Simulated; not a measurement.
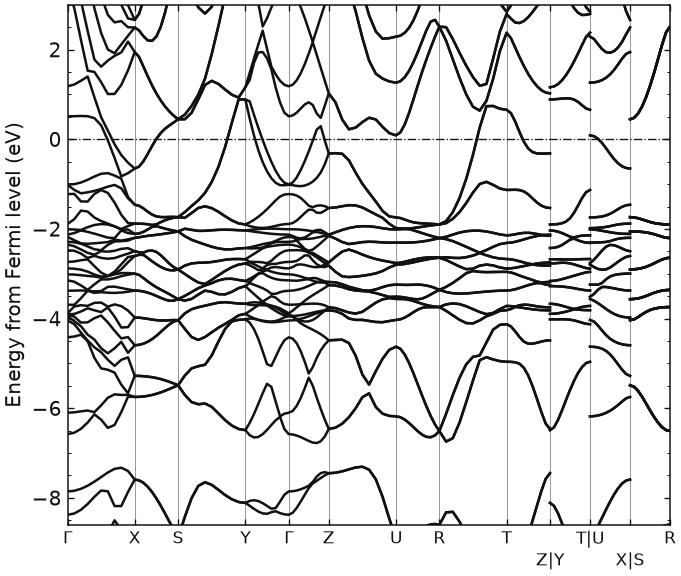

Band structure. Energies are counted from the Fermi level.

### Which system does the plot belong to?
A. Bi₂Te₃, space group R-3m, 5 atoms in the primitive cell (a = 4.386 Å, c = 30.802 Å (hexagonal axes)); PBEsol
B. NiSi, space group Pnma (No. 62), 8 atoms in the cell (a = 5.17 Å, b = 3.34 Å, c = 5.60 Å, α = 90.00°, β = 90.00°, γ = 90.00°); LDA
C. Sn, space group I4/mmm, 1 atom in the primitive cell (a = 4.058 Å, c = 3.322 Å (tetragonal axes)); PBEsol+SOC
D. Mg₃ZnO₄, space group P4/mmm, 8 atoms in the cell, relaxed with r2SCAN (a = 2.987 Å, c = 8.439 Å (tetragonal axes)); PBE

B. A metal: 4 bands cross the Fermi level along this path. At Y the nearest levels lie 1.90 eV below and 0.89 eV above the Fermi level. A primitive orthorhombic lattice: the path Γ–X–S–Y–Γ–Z–U–R–T–Z|Y–T|U–X|S–R runs through the special points of its Brillouin zone.

LDA, built-in PAW, collinear spin, ferromagnetic start that ends with little or no moment, no spin-orbit coupling, 5×8×5 k mesh, 420 eV cutoff, Fermi-Dirac smearing of 0.05 eV.

The PAW data sets were made with another functional. The cell is at −9 GPa in this functional. Bands are joined in order of energy, so crossings between the computed points show as kinks or gaps. In reduced coordinates of the cell that was run, X is (0, −0.5, 0), S is (−0.5, −0.5, 0), Y is (−0.5, 0, 0), Z is (0, 0, −0.5), U is (0, −0.5, −0.5), R is (−0.5, −0.5, −0.5) and T is (−0.5, 0, −0.5).

Wall times: PBE band structure (8 atoms), 8.8 s on 4 threads; PBEsol band structure with spin-orbit coupling, 15 s on 2 threads; PBEsol band structure (5 atoms), 54 s on 2 threads; LDA band structure (8 atoms), 74 s on 4 threads. They ran on various AMD EPYC and Intel Xeon processors. The times give a sense of scale, and aren't a controlled comparison. The hosts were shared, and the program was a development build.
